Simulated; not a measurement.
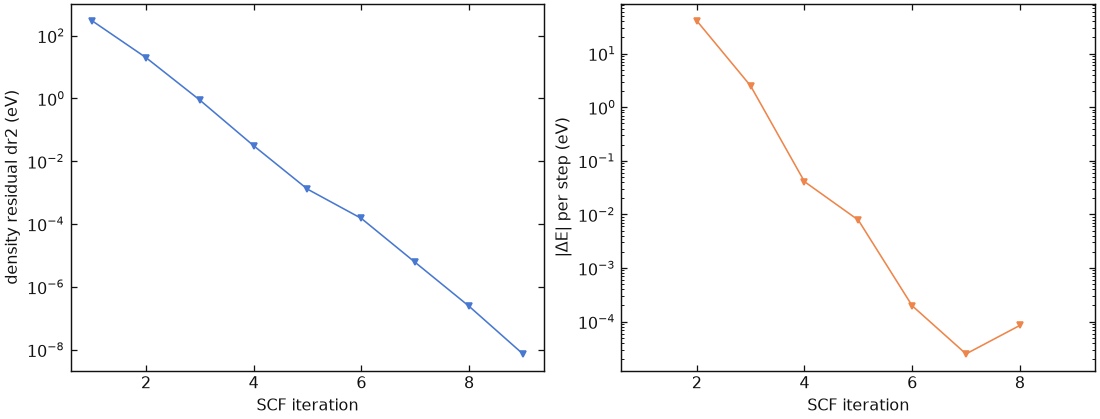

The plot shows the SCF iterations of a calculation: density residual dr2, step-to-step change of the Harris–Foulkes energy. Energy differences below 3 × 10⁻⁶ eV aren't drawn. The starting density is a sum of atomic densities corrected by a trained network.

Si2Mo (9 atoms in the cell, total charge +6), run with an electronic-structure code.

```
crystal:
  lattice:
    - [4.7757402609, 0.0, 0.0]
    - [-2.3878701305, 4.1359123878, 0.0]
    - [0.0, 0.0, 6.7834259567]
  atoms:
    - { symbol: Si, position: [0.1643528042, 0.8356471958, 0.8333333333] }
    - { symbol: Si, position: [0.3287056083, 0.1643528042, 0.1666666667] }
    - { symbol: Si, position: [0.8356471958, 0.6712943917, 0.5] }
    - { symbol: Si, position: [0.8356471958, 0.1643528042, 0.8333333333] }
    - { symbol: Si, position: [0.6712943917, 0.8356471958, 0.1666666667] }
    - { symbol: Si, position: [0.1643528042, 0.3287056083, 0.5] }
    - { symbol: Mo, position: [0.5, 0.0, 0.5] }
    - { symbol: Mo, position: [0.0, 0.5, 0.1666666667] }
    - { symbol: Mo, position: [0.5, 0.5, 0.8333333333] }
basis:
  ecutwfc: 420
kpoints:
  mp_grid: { grid: [12, 12, 6] }
hamiltonian:
  xc: pbe
scf:
  occupations: { method: gaussian, width: 0.01 }
  max_iter: 75
output:
  forces: true
  eigenvalues: true
  stress: true
total_charge: 6
```

Run as:
```bash
dft run input.yaml --threads 2 --pin off --max-ram 5120MiB --backend cpu --events-out ev --progress --plain --runs-dir out
```

**Was self-consistency reached?**

The run converged; it took 9 iterations. The residual falls at every step.

**Is anything amiss with this input?**

The input holds a fault (a charge that the system can't hold). The SCF closed all the same, which doesn't make the results meaningful for the real system.

Cost: the run behind this (9 atoms in its input) took 22 s on 2 threads of Arm Neoverse V2, with a peak memory of 0.55 GiB. The host was shared, so the time is rough. The program was a development build.
